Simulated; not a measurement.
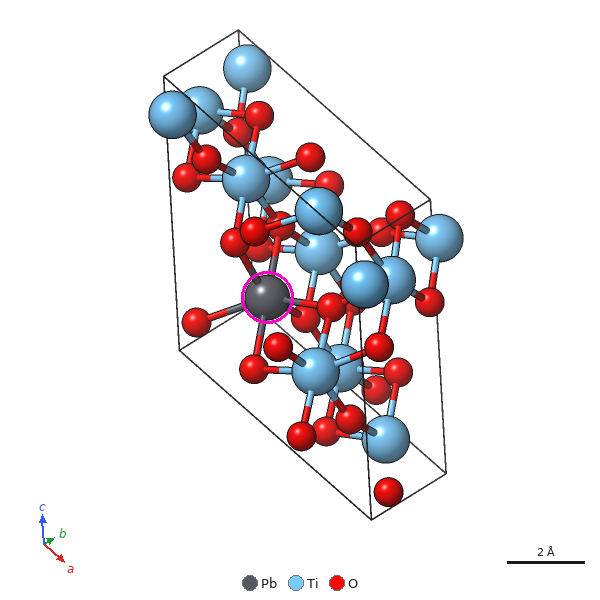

Ball-and-stick drawing of the structure, looking slightly off an axis. The edges of the supercell are marked. The host is TiO2, in a cell of 30 sites, and the cell is neutral. A ring marks the defect's site.

How does this supercell depart from the perfect host?

Lead on a titanium site (a substitutional impurity). It is bonded to six O at about 2.1 to 2.2 Å. Some metal-metal contacts may not be counted.

The atoms were relaxed in the host's cell with DFT PBE, scalar-relativistic, plane waves, PAW.

The PBE relaxation behind this (30 atoms in its input) took 39 s of wall time on 8 threads of Arm Neoverse V1, with a peak memory of 1.1 GiB. The machine was shared, and the program was a development build.
